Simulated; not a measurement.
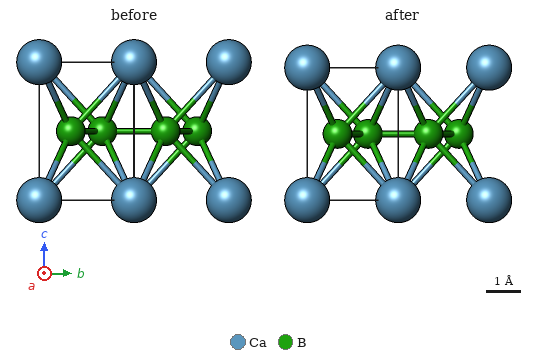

The structure of crystalline CaB$_{2}$ (set up in P6/mmm) before (left) and after (right) a relaxation, at one scale.

The picture is a ball-and-stick view of the cell of the calculation, repeated 1 × 2 × 1 with one cell outlined, seen along the a axis.

The run lets cell and atoms move.

Level of theory: Kohn-Sham DFT of a periodic cell, LDA, built-in PAW.

Input file:
```yaml
crystal:
  lattice:
    - [3.2264302843, 0.0, 0.0]
    - [-1.6132151421, 2.7941705897, 0.0]
    - [0.0, 0.0, 4.067392]
  atoms:
    - { symbol: Ca, position: [0.0, 0.0, 0.0] }
    - { symbol: B, position: [0.6666666667, 0.3333333333, 0.5] }
    - { symbol: B, position: [0.3333333333, 0.6666666667, 0.5] }
hamiltonian:
  xc: lda
  pseudopotentials: { kind: paw }
kpoints:
  mp_grid: { grid: [9, 9, 7] }
scf:
  occupations: { method: fermi_dirac, width: 0.05 }
output:
  forces: true
  stress: true
  eigenvalues: true
relax:
  f_tol: 0.01
  max_steps: 40
  cell: { stress_tol: 0.05, p_target: 10.0 }
```

Run as
```bash
dft run input.yaml --threads 2 --pin off --max-ram 5632MiB --backend cpu --events-out ev --progress --plain --runs-dir out
```

Q: What changed between the two?

A: The atoms keep their places relative to the cell (all moves are under 0.005 Å). The drawn cell changes as follows: a = b 3.226 → 3.096 Å (−4.0 %), c 4.067 → 3.905 Å (−4.0 %); the volume changes by −11.6 %. Near-neighbour distances that change, for instance: Ca–Ca 3.226 → 3.096 Å, B–Ca 2.758 → 2.647 Å, B–B 1.863 → 1.788 Å. The space group stays P6/mmm (No. 191). Over 5 accepted moves (7 points after the start) the energy rises by 6.2 meV per atom. With the target pressure of 10 GPa, the enthalpy E + pV changes by −82.2 meV per atom. All forces vanish by symmetry, so only the cell relaxes. Pressure: −6.97 GPa at the start and 10.00 GPa at the end. The SCF was repeated twice at an unchanged geometry on a basis and grid sized afresh for the cell, which shifted the energy by 0.7 meV per atom at most. The run took 6 s on 2 threads of Arm Neoverse V1, on a shared host, peak memory 0.3 GiB.
